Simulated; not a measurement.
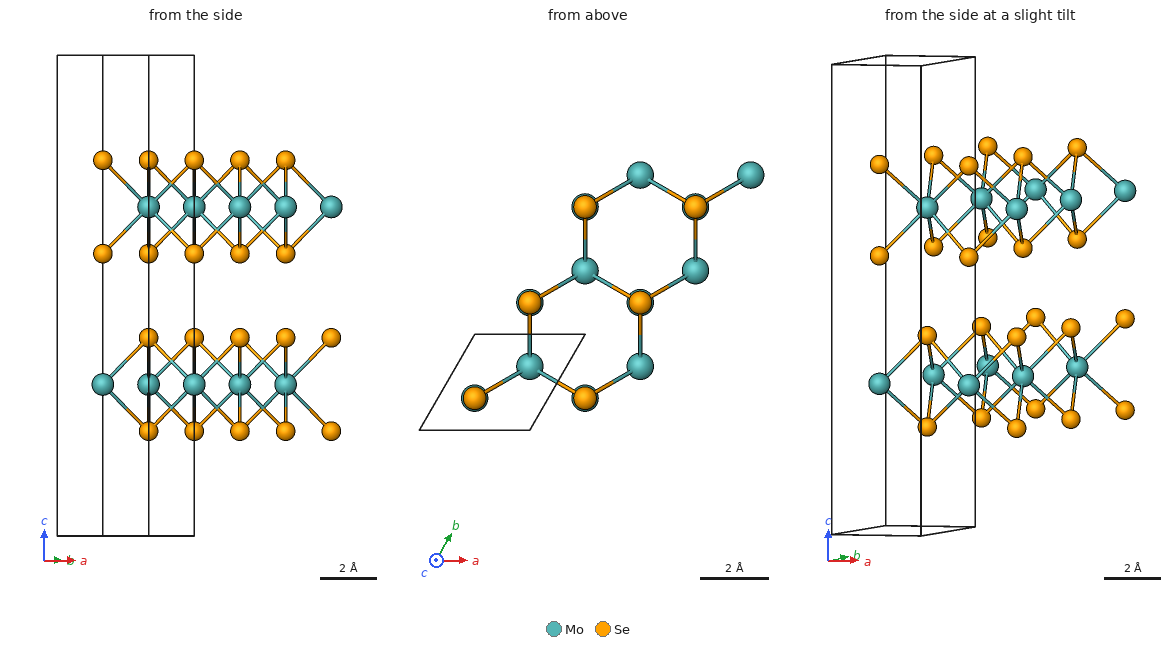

A ball-and-stick picture of a periodic slab, seen from the side, from above and from the side at a slight tilt. The surface normal points up in side views; the box is the simulation cell. 2×3 cells are drawn in the plane, with atoms at the edges repeated.

The cell holds 2 Mo, 4 Se.

Q: What is exposed at the top and at the bottom?

A: The top face ends in Se, the bottom face in Se. The two faces are alike.

Q: What is its extent along the surface normal?

A: About 10 Å from the lowest to the highest atom, with about 8 Å of vacuum to the next image.

Q: Write the layer sequence, upper face first.

A: Six planes: Se / Mo / Se / Se / Mo / Se.

Provenance: a structure as deposited in the Crystallography Open Database. The cell was then strained or its atoms displaced on purpose. An electronic-structure calculation with the program was run on it.

The PBE+D3(BJ) single point behind this (6 atoms in its input) took 3.2 s of wall time on 2 threads of Intel Xeon 6975P-C (Granite Rapids), with a peak memory of 0.59 GiB. The host was shared, and the program was a development build.
